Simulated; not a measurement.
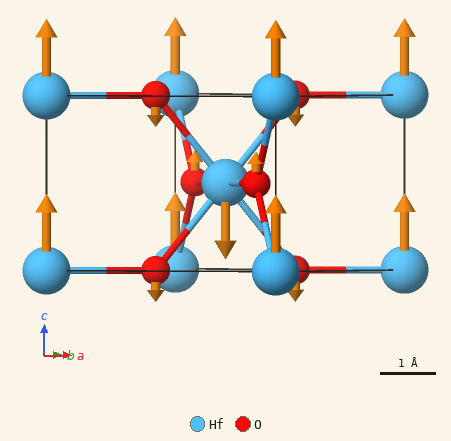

The lowest optical mode of crystalline HfO2, space group P4₂/mnm (No. 136), at the zone centre. The orange arrows are the displacements of the atoms (eigenvector over the root of the mass), of arbitrary overall length and sign. The picture is a ball-and-stick view of the cell of the calculation, seen from a free direction.

Computed with DFT r2SCAN, scalar-relativistic, plane waves, PAW.

The input:
```yaml
crystal:
  lattice:
    - [4.8382036322, 0.0, 0.0]
    - [0.0, 4.8382036322, 0.0]
    - [0.0, 0.0, 3.2203479185]
  atoms:
    - { symbol: Hf, position: [0.0, 0.0, 0.0] }
    - { symbol: Hf, position: [0.5, 0.5, 0.5] }
    - { symbol: O, position: [0.1949191829, 0.8050808171, 0.5] }
    - { symbol: O, position: [0.3050808171, 0.3050808171, 0.0] }
    - { symbol: O, position: [0.6949191829, 0.6949191829, 0.0] }
    - { symbol: O, position: [0.8050808171, 0.1949191829, 0.5] }
basis:
  ecutwfc: 500
kpoints:
  mp_grid: { grid: [6, 6, 8] }
hamiltonian:
  xc: r2scan
scf:
  occupations: { method: gaussian, width: 0.05 }
output:
  eigenvalues: true
phonons:
  method: fd
  supercell: [1, 1, 1]
  amplitude: 0.02
  eigenvectors: true
  dielectric: false
```

Command:
```bash
dft run input.yaml --threads 2 --pin off --max-ram 5120MiB --backend cpu --events-out ev --progress --plain --runs-dir out
```

Frequencies are those without the non-analytic (LO–TO) term.

Is this crystal at a minimum with respect to the drawn distortion?

Answer. Yes: this softest mode has a real frequency, and so have all others here. That speaks for this wave vector alone: the rest of the zone isn't judged here. This is the B₁u mode at 96 cm⁻¹, the lowest optical level, silent by symmetry (neither infrared- nor Raman-active). All motion is along c; atoms of one kind move against one another, with no net shift of any sublattice; the kinetic energy is shared as Hf 98 %, O 2 %.

Timing: a run of the r2SCAN phonon calculation behind this took 3.2 min on 2 threads of Arm Neoverse V2, with a peak memory of 1.1 GiB. The host was shared, so the time is rough. The program was a development build.
